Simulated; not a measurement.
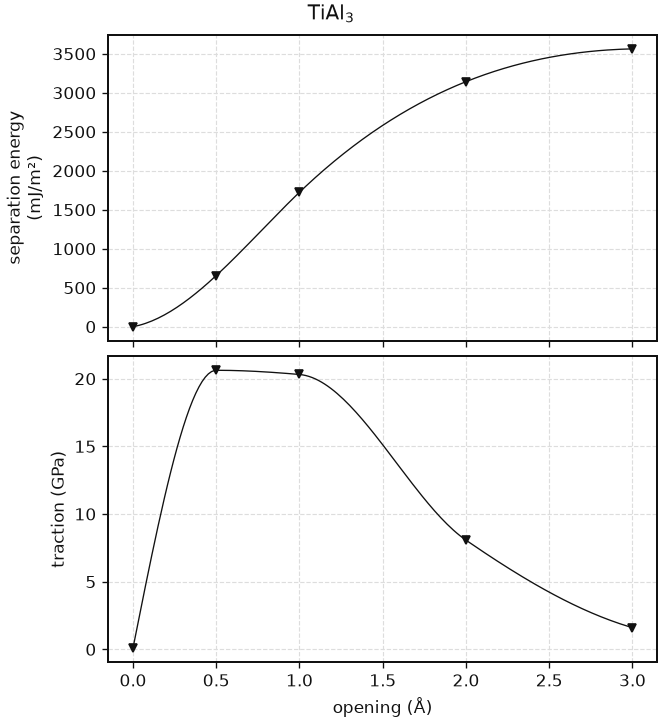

The picture above shows the separation energy and traction against opening for TiAl₃, space group I4/mmm (No. 139).

Starting cell:
```
CELL_PARAMETERS angstrom
-3.84535 0.00000 0.00000
0.00000 -3.84535 0.00000
0.00000 0.00000 17.24562
ATOMIC_POSITIONS crystal
Ti 0.00000 0.00000 0.43750
Ti 0.50000 0.50000 0.18750
Ti 0.00000 0.00000 0.93750
Ti 0.50000 0.50000 0.68750
Al 0.50000 0.50000 0.43750
Al 0.00000 0.00000 0.18750
Al 0.50000 0.50000 0.93750
Al 0.00000 0.00000 0.68750
Al 0.50000 0.00000 0.31250
Al 0.00000 0.50000 0.06250
Al 0.50000 0.00000 0.81250
Al 0.00000 0.50000 0.56250
Al 0.00000 0.50000 0.31250
Al 0.50000 0.00000 0.06250
Al 0.00000 0.50000 0.81250
Al 0.50000 0.00000 0.56250
```

Method: rigid opening of a crystal across a plane by lengthening cell vector c along the normal, one cut a cell, unrelaxed, by plane-wave density functional theory with PAW datasets, free energies less that of the undisturbed cell; scalar-relativistic. Level: PBE, no spin polarisation.

- wave cutoff: 420 eV
- k mesh: 12×12×3
- occupations: Gaussian
- smearing width: 0.15 eV
- k shift: (0, 0, 0) (mesh steps)
- start: relaxed
- height of the cut: 0 (fraction of cell vector c)

Question: What does the separation energy do across the range?

Answer: It rises from 0.0 mJ/m² at opening 0.0 Å to 3562.9 mJ/m² at 3.0 Å.

Question: How does the traction vary with opening?

Answer: It goes from 0.09 GPa at opening 0.0 Å to 1.60 GPa at 3.0 Å, not monotonically, with a high of 20.62 GPa at 0.5 Å.

Run times: 5 of the runs behind this (PBE single point; inputs of 16 atoms) took 40 to 62 s of wall time each (median 48 s), on 2 threads of Intel Xeon Platinum 8259CL (Skylake/Cascade Lake). Launch command: `dft run input.yaml --threads 2 --pin off --max-ram 5120MiB --backend cpu --events-out ev --progress --plain --runs-dir out`. The hosts were shared, and the program was a development build.
